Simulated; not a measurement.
## Electronic structure of ErP in real space

Input

```
crystal:
  lattice:
    - [0.0, 2.8010299179, 2.8010299179]
    - [2.8010299179, 0.0, 2.8010299179]
    - [2.8010299179, 2.8010299179, 0.0]
  atoms:
    - { symbol: Er, position: [0.0, 0.0, 0.0], spin: 3.0 }
    - { symbol: P, position: [0.5, 0.5, 0.5] }
hamiltonian:
  xc: pbe
  pseudopotentials: { kind: paw }
magnetization:
  spin_polarized: true
kpoints:
  mp_grid: { grid: [8, 8, 8] }
scf:
  occupations: { method: fermi_dirac, width: 0.05 }
output:
  forces: true
  stress: true
  eigenvalues: true
  write_density: true
  write_potential: true
  elf: true
  volumetric_format: npy
```

Run with:

```sh
dft run input.yaml --threads 2 --pin off --max-ram 5120MiB --backend cpu --events-out ev --progress --plain --runs-dir out
```

Below, planes, directions and counts refer to the conventional cell (a = 5.60 Å, b = 5.60 Å, c = 5.60 Å, α = 90.00°, β = 90.00°, γ = 90.00°).

Space group Fm-3m; a structure from a database of computed crystals, not necessarily the ambient phase; the SCF solution may not be the lowest one; no Hubbard U on the f states and no spin–orbit coupling; the program warned that a lower state may break the symmetry and an open shell was started evenly filled; spin-polarised.

Level of theory: the program Kohn-Sham DFT of a periodic cell, PBE, built-in PAW.

The density is the valence pseudo-density of a PAW calculation; it isn't the true density close to the nuclei.

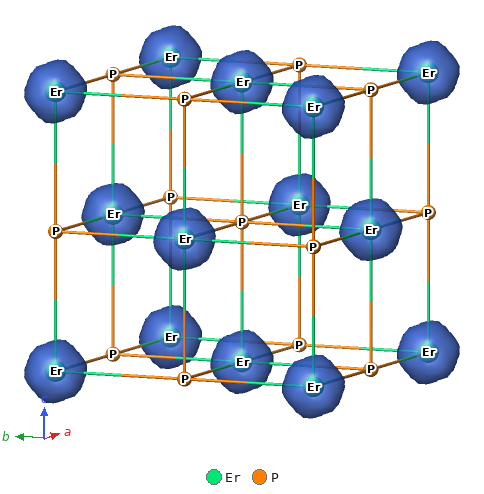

Figure 1. Isosurface of the spin density at +0.8 e/Å³ (blue), seen at an oblique angle. Sticks mark near contacts.

Which atoms carry the moments, and with what signs?

The spin density sits on Er: +2.8 μB (×4) in one cell of 8 atoms: parallel moments, as they must be, since the calculation's own cell holds one magnetic site. The cell of the calculation (2 atoms) carries 2.8 μB of net spin moment.

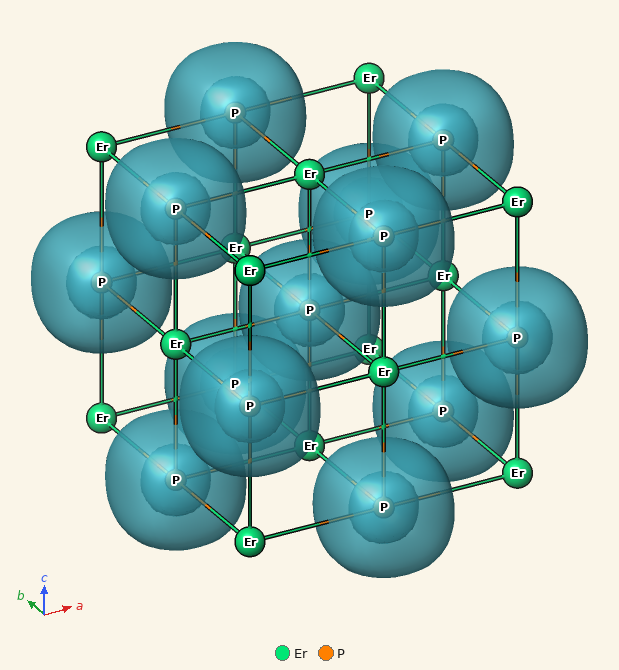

Figure 2. Isosurface of the ELF at 0.7 (cyan), seen at an oblique angle. Core shells and regions of very low density are left out. Sticks mark near contacts.

Describe the localisation domains.

At this value the surface marks out four regions wrapped around P (the valence shell of each), counted in one cell of 8 atoms. Any copies at cell faces, edges or corners count once. Profiles from the grid: Er–P (2.80 Å): the ELF peaks at about 0.85 in the valence shell of P, 0.9 Å from its nucleus, and is about 0.30 at the midpoint.

Cost: the PBE single point behind this (2 atoms in its input) took 21 s on 2 threads of Arm Neoverse V2, with a peak memory of 0.38 GiB. The host was shared, so the time is rough. The program was a development build.
